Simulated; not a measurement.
## Run report: Sn7CO16 (charge +1), geometry relaxation (part 1 of 6)

The run: geometry relaxation of Sn7CO16 (defect cell, 24 atoms in the cell, total charge +1). Method and program: DFT PBE, scalar-relativistic, plane waves, PAW, spin-polarised.

The structure derives from a Materials Project entry. It belongs to a series of runs on one base structure; here: C on a Sn site (a), charge +1, atoms relaxed at the host's cell. Figures and captions count atoms from 1; the log counts them from 0 in places.

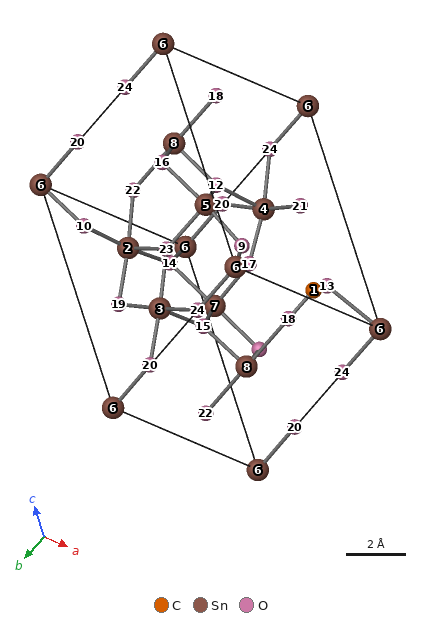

The input geometry (ball-and-stick view of the cell of the calculation, seen at an oblique angle; atoms are numbered from 1 in the order of the input). An atom can appear more than once, as a periodic image.

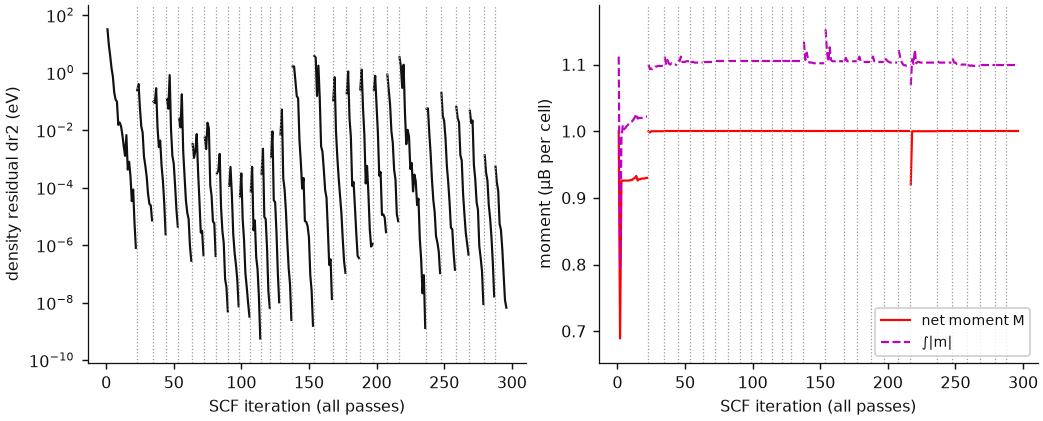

Convergence of the self-consistent field: density residual dr2 and magnetic moment against the SCF iteration. The dotted lines part the SCF passes of the relaxation: geometry steps, rejected trials and re-solves on a re-selected basis. The 28 passes take 7 to 22 iterations each, 296 in all. The net moment starts and ends at 1.0 μB per cell.

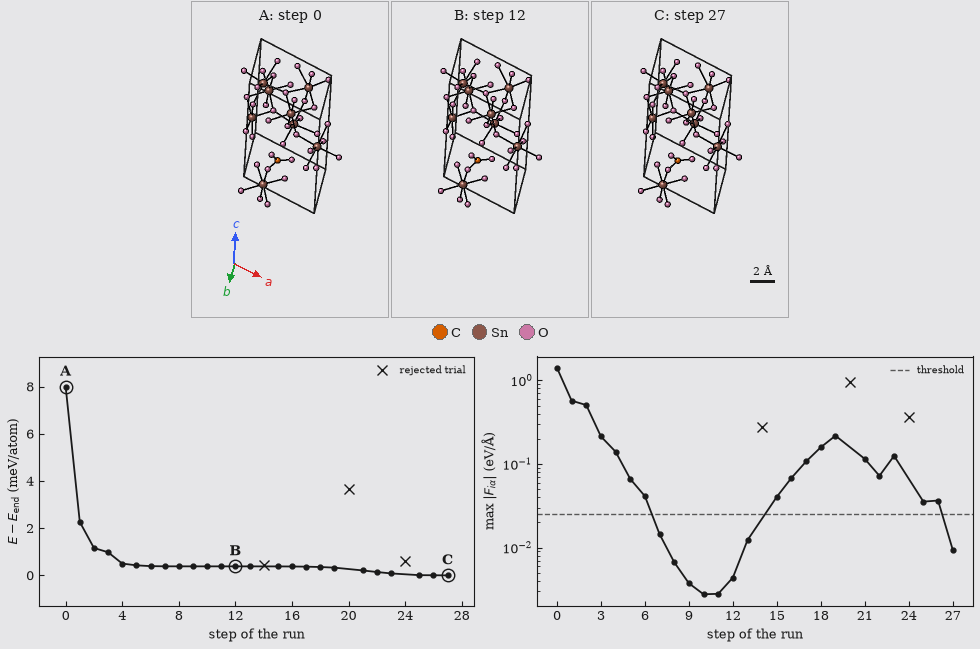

Frames of the relaxation (ball-and-stick view of the cell of the calculation (origin shifted), with bonded neighbours outside it, seen at an oblique angle) above the curves, on which the letters mark them (the first geometry is step 0 here and step 1 in the log).

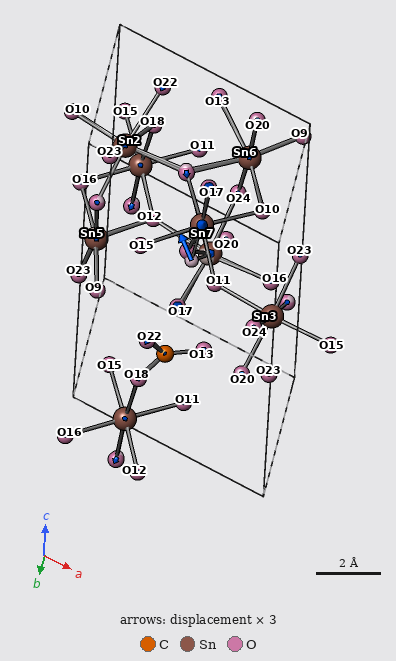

Start (faint) and end (solid) with the displacements as blue arrows, magnified 3 times (ball-and-stick view of the cell of the calculation (origin shifted), with bonded neighbours outside it, seen at an oblique angle). The energy falls by 8.0 meV per atom in 27 geometry steps. Largest force component: 1.4 eV/Å at the start, 0.0095 eV/Å at the end. The line search rejected the trial steps at points 14, 20, 24 (counted from 0) and went back. The largest move is that of O21, 0.33 Å. Largest moves by element: O 0.33 Å, Sn 0.17 Å, C 0.03 Å. The lattice vectors keep their values. Distances before and after: Sn4–O21 1.994 → 2.083 Å, Sn7–O21 2.002 → 2.089 Å, Sn4–O24 2.167 → 2.102 Å, Sn7–O11 2.148 → 2.085 Å. Among the angles that change: O14–Sn7–O21 89.1° → 73.6°, O17–Sn7–O21 177.5° → 165.3°, O11–Sn7–O14 179.2° → 168.9°. (Atoms are counted from 1 in the order of the input.)

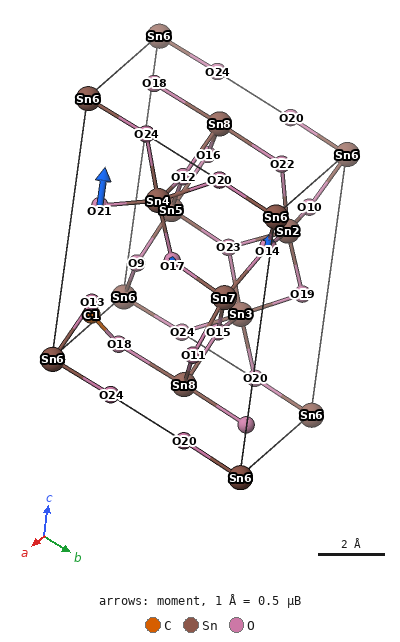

Magnetic moments of the sites as blue arrows (ball-and-stick view of the cell of the calculation, seen slightly off an axis; atoms are numbered from 1 in the order of the input); small moments hardly show. The run is collinear, so the axis drawn is arbitrary. Site moments: O21 (0.60 μB); O14 (0.20 μB); O17 (0.07 μB). They are counted near the atoms and needn't add up to the moment of the cell.

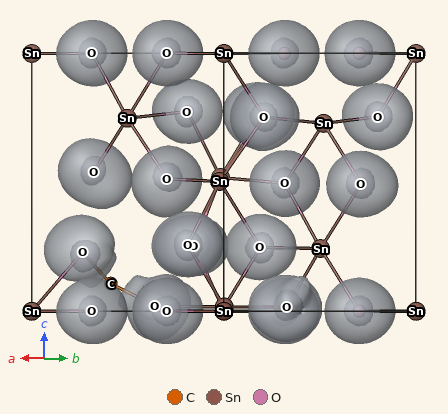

Isosurface of the ELF at 0.7 (grey), seen along [110]. Only the valence region is drawn (cores and ρ < 0.01 e/Å³ removed). Sticks mark near contacts. The outline is the calculation cell. Profiles from the grid: C–O (1.25 Å): the ELF peaks at about 0.85 between the atoms (inside overlapping PAW spheres, so only a guide) (a multiple bond by its length, whose ELF region spreads away from the axis). Sn–O (1.95 Å): the ELF is about 0.30 at the midpoint. The fields are those of the smooth PAW valence density.

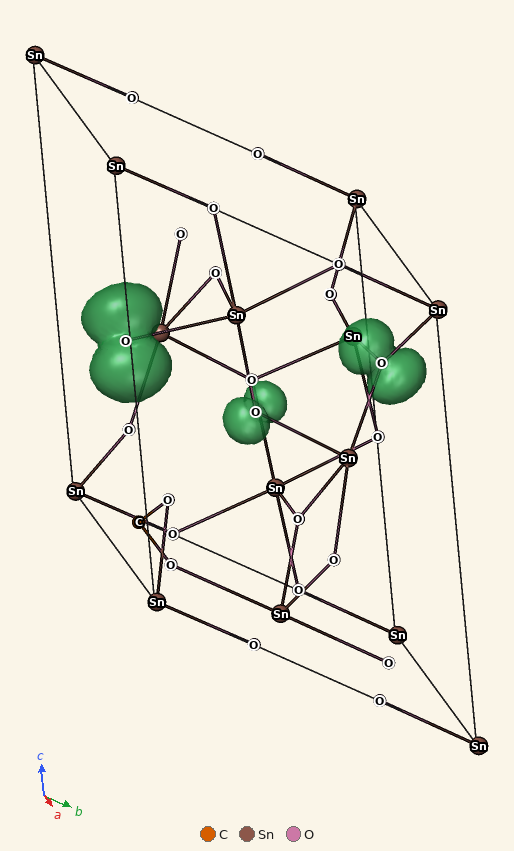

Isosurface of the magnetisation density (up minus down) at +0.04 e/Å³ (green), seen slightly off an axis. Sticks mark near contacts. The outline is the calculation cell. The largest spin moments sit on O: +0.6 μB in one cell of 24 atoms. The cell of the calculation (24 atoms) carries 1.0 μB net.

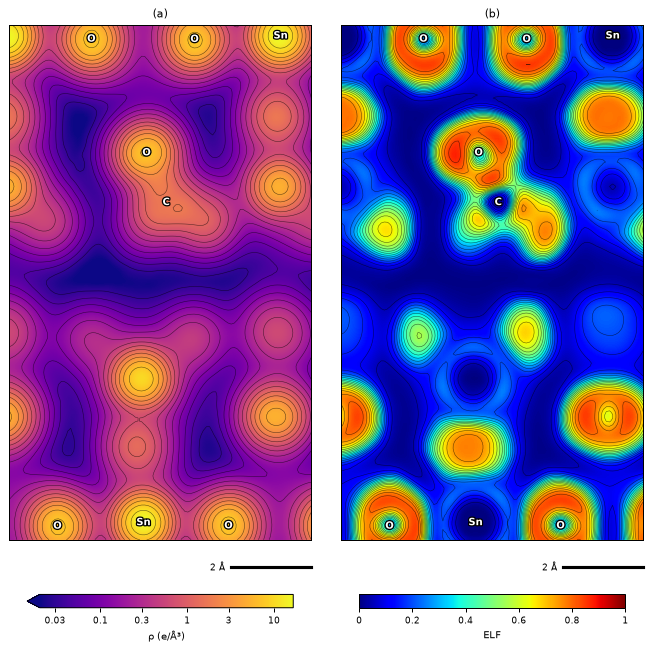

(a) valence electron density; (b) electron localisation function on the (011) plane of the calculation cell. Atoms in the plane: C, Sn and O. Sn–O (2.13 Å): the density is about 0.56 e/Å³ at the midpoint; the ELF is about 0.20 at the midpoint. Away from the nuclei the density in this plane falls to 0.01 e/Å³ at its lowest.

These pictures come from the run below.

### Input file
```yaml
crystal:
  lattice:
    - [4.827190347, -4.827190347, 0.0]
    - [-4.827190347, -4.827190347, 0.0]
    - [0.0, 4.827190347, -6.4763044993]
  atoms:
    - { symbol: C, position: [0.6394335356, 0.0559467915, 0.1080412245], spin: 0.143 }
    - { symbol: Sn, position: [0.3554238375, 0.8663951951, 0.7305266449] }
    - { symbol: Sn, position: [0.1193873225, 0.6201370406, 0.2379663006] }
    - { symbol: Sn, position: [0.8695664693, 0.3670345417, 0.7317021001] }
    - { symbol: Sn, position: [0.2742497364, 0.260936431, 0.5196167793] }
    - { symbol: Sn, position: [-0.000265651, 1.0010524452, -0.0002108744] }
    - { symbol: Sn, position: [0.7500220086, 0.7569467872, 0.5114883914] }
    - { symbol: Sn, position: [0.5166815423, 0.5109263117, 0.0195566373] }
    - { symbol: O, position: [0.2814046891, 0.1310490248, 0.2553163812], spin: 0.143 }
    - { symbol: O, position: [0.0794376127, 0.8827493171, 0.7629237305] }
    - { symbol: O, position: [0.8235192047, 0.6294147814, 0.2564117687] }
    - { symbol: O, position: [0.5780594571, 0.3869004332, 0.7714936881] }
    - { symbol: O, position: [0.8414611868, 0.1171368991, 0.2230106194], spin: 0.143 }
    - { symbol: O, position: [0.6719822613, 0.8823549863, 0.7623998622] }
    - { symbol: O, position: [0.4288448349, 0.6248519193, 0.2474991018] }
    - { symbol: O, position: [0.2017203752, 0.3844383013, 0.7668015071] }
    - { symbol: O, position: [0.7504035964, 0.4696624585, 0.5194267598], spin: 0.143 }
    - { symbol: O, position: [0.525413487, 0.1751166355, 0.0246488213], spin: 0.143 }
    - { symbol: O, position: [0.2379807439, 0.9442416465, 0.4947398202] }
    - { symbol: O, position: [-0.0070995924, 0.6934069095, -0.0037014045] }
    - { symbol: O, position: [0.7480943781, 0.0517431349, 0.5145317411], spin: 0.143 }
    - { symbol: O, position: [0.5276138831, 0.8518855061, 0.0280498282], spin: 0.143 }
    - { symbol: O, position: [0.2379569802, 0.5527623005, 0.4947563382] }
    - { symbol: O, position: [-0.0072069481, 0.3052035819, -0.0036683336] }
  host:
    lattice:
      - [4.827190347, 0.0, 0.0]
      - [0.0, 4.827190347, 0.0]
      - [0.0, 0.0, 3.2381522497]
    atoms:
      - { symbol: Sn, position: [0.5, 0.5, 0.5] }
      - { symbol: Sn, position: [0.0, 0.0, 0.0] }
      - { symbol: O, position: [0.1934234766, 0.8065765234, 0.5] }
      - { symbol: O, position: [0.8065765234, 0.1934234766, 0.5] }
      - { symbol: O, position: [0.3065765234, 0.3065765234, 0.0] }
      - { symbol: O, position: [0.6934234766, 0.6934234766, 0.0] }
total_charge: 1
basis:
  ecutwfc: 420
  xc_grid: 2
kpoints:
  mp_grid: { grid: [3, 3, 3], shift: [0.0, 0.0, 0.0] }
hamiltonian:
  xc: pbe
scf:
  occupations: { method: gaussian, width: 0.01 }
output:
  forces: true
  stress: false
  eigenvalues: true
  populations: true
  charged_corrections:
    defect_position: [0.625, 0.125, 0.25]
    epsilon: [[14.0248, 0.0, 0.0], [0.0, 14.0248, 0.0], [0.0, 0.0, 10.8937]]
  write_density: true
  write_potential: true
  elf: true
  volumetric_format: npy
magnetization:
  spin_polarized: true
relax:
  adjacent_minimum: "off"
  f_tol: 0.025
  max_steps: 45
```

Launch command:
```bash
dft run input.yaml --threads 4 --pin off --max-ram 10240MiB --backend cpu --events-out ev --progress --plain --runs-dir out
```

### What the program printed
```
Engine: dft, x86_64-unknown-linux-gnu
Pseudopotentials: kind: paw
Pseudopotential: C, paw, valence charge 4, recommended cutoff 420 eV (normal), C.paw
Pseudopotential: Sn, paw, valence charge 14, recommended cutoff 420 eV (normal), Sn.paw
Pseudopotential: O, paw, valence charge 6, recommended cutoff 420 eV (normal), O.paw
Functional definition: PBE
  parameter kappa = 0.804
  parameter beta = 0.06672455060314922
  exchange = pbe_x(kappa = kappa, mu = beta*pi^2/3)
  correlation = pbe_c(beta = beta)
Crystal: 24 atoms, lattice volume = 301.819 Å³
Basis set: ecut = 420 eV, 5921 PW (Γ), exchange–correlation on 96×96×108 points (8 copies of the dense FFT grid, shifted against one another)
Bands: 124, of which v1, the nominal top of the filled ones, is band 99 counted from 1 (98 counted from 0)
Symmetry: 1 space group operations
Space group: P1 (ITA 1), of the structure as read, at distance tolerance 6.7e-5 Å
Magnetic group: BNS 1.1 (UNI 1), of the structure as read, at distance tolerance 6.7e-5 Å
k-points: 14 of 27 (time reversal used)
Non-local potential: C, projectors of the file, l = 0: 2, l = 1: 2, l = 2: 1
Non-local potential: Sn, projectors of the file, l = 0: 2, l = 1: 2, l = 2: 2, l = 3: 2
Non-local potential: O, projectors of the file, l = 0: 2, l = 1: 2, l = 2: 1
PAW form: soft (Blöchl's): semilocal exchange-correlation on the pseudo side does not see the compensation charge
PAW one-centre angular grid: C, 110 points (default); XC on 64 Gauss nodes
PAW one-centre angular grid: Sn, 590 points (default); XC on 64 Gauss nodes
PAW one-centre angular grid: O, 110 points (default); XC on 64 Gauss nodes
Initial density: superposition of atomic densities (chi_scale 0.1, normalization cell, long waves kept (reshape's long-wave potential 0.28 eV rms))
Starting moments: Σ|m| = 1.001 μB on 7 of 24 sites
Initial wavefunctions: pseudopotential atomic-orbital guess
Functional: x = pbe(κ = 0.804, μ = 0.2195149727645171), c = pbe(β = 0.06672455060314922)
```

The PBE relaxation behind this (24 atoms in its input) took 12 min of wall time on 4 threads of Intel Xeon 6975P-C (Granite Rapids), with a peak memory of 1.7 GiB. The machine was shared with other jobs. The program was a development build.
